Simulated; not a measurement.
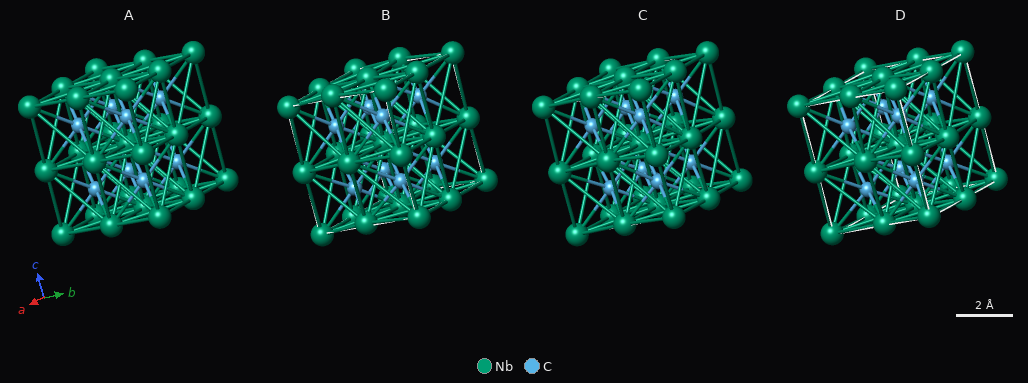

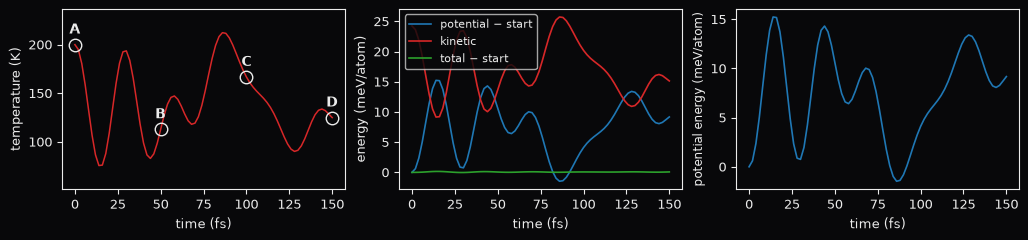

Molecular dynamics of a 16-atom cell of NbC (set up in Fm-3m), 150 fs long. Frames (A at 0 fs, B at 50 fs, C at 100 fs, D at 150 fs) and the history of the run. A ball-and-stick model of the reduced simulation cell, seen slightly off an axis. Bonds to atoms that aren't drawn are left out. Lengths and directions refer to the drawn axes.

These are results of DFT PBEsol, scalar-relativistic, plane waves, PAW, not measurements. Set-up: plane-wave cutoff 420 eV; k-point mesh 2 × 2 × 2; Fermi-Dirac smearing 0.05 eV; constant energy (NVE); velocities drawn for 200 K; time step 2 fs.

The input:
```yaml
crystal:
  lattice:
    - [-4.4, -4.4, 0.0]
    - [0.0, -4.4, 4.4]
    - [-4.4, 0.0, 4.4]
  atoms:
    - { symbol: Nb, position: [0.5, 0.0, 0.0] }
    - { symbol: Nb, position: [0.0, 0.0, 0.0] }
    - { symbol: Nb, position: [0.5, 0.5, 0.0] }
    - { symbol: Nb, position: [0.0, 0.5, 0.0] }
    - { symbol: Nb, position: [0.5, 0.0, 0.5] }
    - { symbol: Nb, position: [0.0, 0.0, 0.5] }
    - { symbol: Nb, position: [0.5, 0.5, 0.5] }
    - { symbol: Nb, position: [0.0, 0.5, 0.5] }
    - { symbol: C, position: [0.75, 0.25, 0.25] }
    - { symbol: C, position: [0.25, 0.25, 0.25] }
    - { symbol: C, position: [0.75, 0.75, 0.25] }
    - { symbol: C, position: [0.25, 0.75, 0.25] }
    - { symbol: C, position: [0.75, 0.25, 0.75] }
    - { symbol: C, position: [0.25, 0.25, 0.75] }
    - { symbol: C, position: [0.75, 0.75, 0.75] }
    - { symbol: C, position: [0.25, 0.75, 0.75] }
basis:
  ecutwfc: 420
kpoints:
  mp_grid: { grid: [2, 2, 2], shift: [0.5, 0.5, 0.5] }
hamiltonian:
  xc: pbesol
scf:
  occupations: { method: fermi_dirac, width: 0.05 }
  lower_state_search: "off"
  convergence: { dr2_threshold: 1.0e-07 }
output:
  forces: true
  stress: true
md:
  timestep: 2.0
  n_steps: 75
  ensemble: nve
  temperature: 200.0
  initial_velocities: maxwell_boltzmann
  seed: 76687
```

Command:
```bash
dft run input.yaml --threads 4 --pin off --max-ram 5120MiB --backend cpu --events-out ev --progress --plain --runs-dir out
```

**Describe the run.**

The mean temperature in the second half is 146 K (standard deviation 37 K). The first frame carries almost no forces, so kinetic energy first flows into potential energy: the temperature drops from 200 to 76 K within 14 fs, and without a thermostat its mean stays below the start. The potential energy still changes at the end, so equilibrium isn't shown. The potential energy in the second half lies on average 6.6 meV per atom above the first frame. The mean pressure there is 13.6 GPa. Root-mean-square distances from the starting positions over the second half, with the common drift of all atoms taken out: Nb 0.08 Å, C 0.05 Å. The run lasts only 150 fs, too short to tell vibration from diffusion.

Limits of the set-up: the k-point mesh may be coarse for a cell with partly filled bands.

The run took about 10 core-minutes on a shared host.
